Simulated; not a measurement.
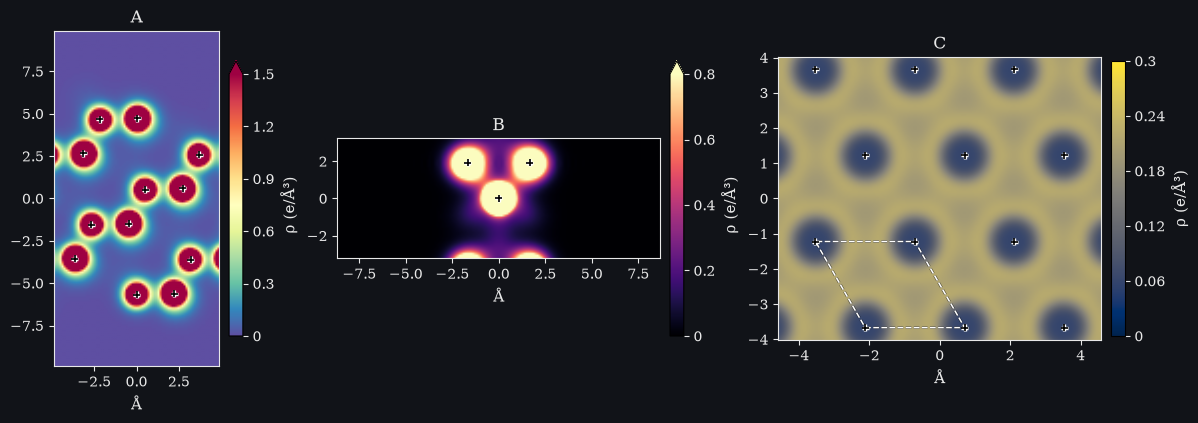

The valence pseudo-density of 3 systems, each on a plane through atoms (crosses mark nuclei in the plane).

Theory: DFT r2SCAN, scalar-relativistic, plane waves, PAW.

System 1: WSe$_{2}$, the (110) plane of the conventional cell. Space group P-6m2; a cell that goes back to a database of computed crystals (as listed there, or changed since), not necessarily the ambient phase.

```
W Se
1.0
     3.31794    0.00000    0.00000
    -1.65897    2.87342    0.00000
     0.00000    0.00000   16.65814
W Se
1 2
Direct
  0.00000 0.00000 0.00000
  0.33333 0.66667 0.09979
  0.33333 0.66667 0.90021
```

System 2: Al, the (001) plane of the conventional cell. Space group P6₃/mmc; a cell that goes back to a database of computed crystals (as listed there, or changed since), not necessarily the ambient phase.

```yaml
crystal:
  lattice:
    - [2.82220, 0.00000, 0.00000]
    - [-1.41110, 2.44410, 0.00000]
    - [0.00000, 0.00000, 9.26206]
  atoms:
    - { symbol: Al, position: [0.00000, 0.00000, 0.00000] }
    - { symbol: Al, position: [0.33333, 0.66667, 0.25000] }
    - { symbol: Al, position: [0.00000, 0.00000, 0.50000] }
    - { symbol: Al, position: [0.66667, 0.33333, 0.75000] }
```

System 3: SnO (slab), the (100) plane of the calculation cell, a cut from vacuum to vacuum. Not relaxed (largest force 1.5 eV/Å).

```cif
data_structure
_symmetry_space_group_name_H-M 'P 1'
_symmetry_Int_Tables_number 1
_cell_length_a 3.8080
_cell_length_b 9.0747
_cell_length_c 26.3879
_cell_angle_alpha 90.000
_cell_angle_beta 90.000
_cell_angle_gamma 90.000
_cell_volume 911.88
loop_
_atom_site_label
_atom_site_type_symbol
_atom_site_fract_x
_atom_site_fract_y
_atom_site_fract_z
_atom_site_occupancy
O1 O 0.00000 0.35218 0.28422 1
Sn1 Sn 0.00000 0.59700 0.28697 1
Sn2 Sn 0.50000 0.28346 0.32070 1
O2 O 0.50000 0.52827 0.32345 1
O3 O 0.00000 0.70436 0.36269 1
Sn3 Sn 0.00000 0.94918 0.36544 1
Sn4 Sn 0.50000 0.63564 0.39917 1
O4 O 0.50000 0.88045 0.40192 1
O5 O 0.00000 0.05654 0.44115 1
Sn5 Sn 0.00000 0.30136 0.44390 1
Sn6 Sn 0.50000 0.98782 0.47763 1
O6 O 0.50000 0.23264 0.48038 1
O7 O 0.00000 0.40873 0.51962 1
Sn7 Sn 0.00000 0.65354 0.52237 1
Sn8 Sn 0.50000 0.34000 0.55610 1
O8 O 0.50000 0.58482 0.55885 1
O9 O 0.00000 0.76091 0.59808 1
Sn9 Sn 0.00000 0.00572 0.60083 1
Sn10 Sn 0.50000 0.69218 0.63456 1
O10 O 0.50000 0.93700 0.63731 1
O11 O 0.00000 0.11309 0.67655 1
Sn11 Sn 0.00000 0.35791 0.67930 1
Sn12 Sn 0.50000 0.04436 0.71303 1
O12 O 0.50000 0.28918 0.71578 1
```

Q: Which map belongs to which system?

A: Panel A is system 3, SnO: the plane holds O and Sn. Sn–O (2.22 Å): the density is about 0.46 e/Å³ at the midpoint. Panel B is system 1, WSe$_{2}$: the plane holds W and Se. W–Se (2.54 Å): ρ at the midpoint is about 0.56 e/Å³. Panel C is system 2, Al: the plane holds Al. Al–Al (2.82 Å): ρ at the midpoint is about 0.21 e/Å³.

Wall time of the runs: r2SCAN cell relaxation (4 atoms), 64 s on one thread of Intel Xeon Platinum 8259CL (Skylake/Cascade Lake); r2SCAN single point (2 runs, 3 to 24 atoms), 65 s to 6.1 min each on 1 to 4 threads of Intel Xeon at 2.5 GHz (Skylake/Cascade Lake). Launch command of the longest: `dft run input.yaml --threads 4 --pin off --max-ram 10240MiB --backend cpu --events-out ev --progress --plain --runs-dir out`. Each time covers all that its run computed. The hosts were shared with other jobs. The program was a development build.
